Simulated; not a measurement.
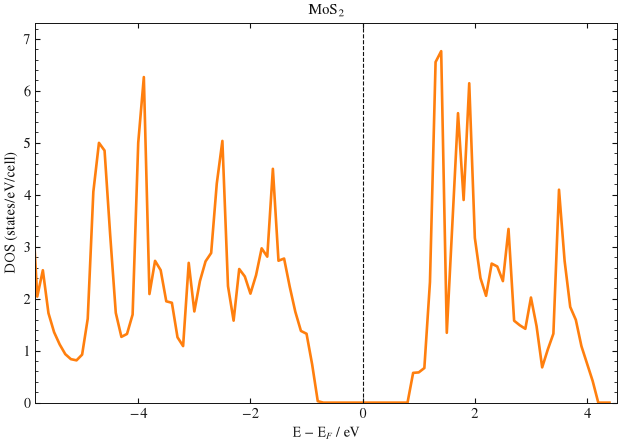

Density of states. Energies are counted from the Fermi level.

Input of the run:

```yaml
crystal:
  lattice:
    - [3.1841260822, 0.0, 0.0]
    - [-1.5920630411, 2.757534076, 0.0]
    - [0.0, 0.0, 17.33459995]
  atoms:
    - { symbol: Mo, position: [0.0, 0.0, 0.0] }
    - { symbol: S, position: [0.3333333333, 0.6666666667, 0.91050702] }
    - { symbol: S, position: [0.3333333333, 0.6666666667, 0.08949298] }
kpoints:
  mp_grid: { grid: [10, 10, 2] }
scf:
  occupations: { method: fermi_dirac, width: 0.05 }
hamiltonian:
  xc: pbesol
  pseudopotentials: { kind: all_electron, lapw: { basis_error: 0.002 } }
  hubbard:
    sites: [{ species: Mo, l: d, u_eff: 2 }]
    double_counting: fll
    projectors: ortho-atomic
output:
  forces: true
  stress: true
  eigenvalues: true
  dos: { projected: false, de: 0.1, e_range: [-20, 6] }
```

System: a single 1H layer of MoS₂, 3 atoms in the cell.

Level of theory: PBEsol, Mo d U = 2 eV, all-electron LAPW, no spin polarisation, no spin-orbit coupling, 10×10×2 k mesh in the self-consistent step, Fermi-Dirac smearing of 0.05 eV.

Metal or insulator, going by the density of states?

There is a gap; over the k points computed it is 1.71 eV.

Where is the tallest peak of the filled states in the window?

Within the window shown, the tallest peak of the filled states lies 3.1 eV under the valence-band top, at about 6.3 states per eV and cell.

The density of states comes from the program's own step for it, whose mesh and broadening can differ from those of the self-consistent step. U is the effective U less J, on atomic orbitals that reach past the spheres. Spin-orbit coupling is left out, which matters for Mo. The measured monolayer has a direct gap at K; the cell width and spin-orbit coupling decide how near Γ comes to the top.

The run behind this (3 atoms in its input) took 44 s of wall time on 2 threads of Intel Xeon at 2.5 GHz (Skylake/Cascade Lake). Launch command: `dft run input.yaml --threads 2 --pin off --max-ram 8192MiB --backend cpu --events-out ev --progress --plain --runs-dir out`. The host was shared, so the time is rough. The program was a development build.
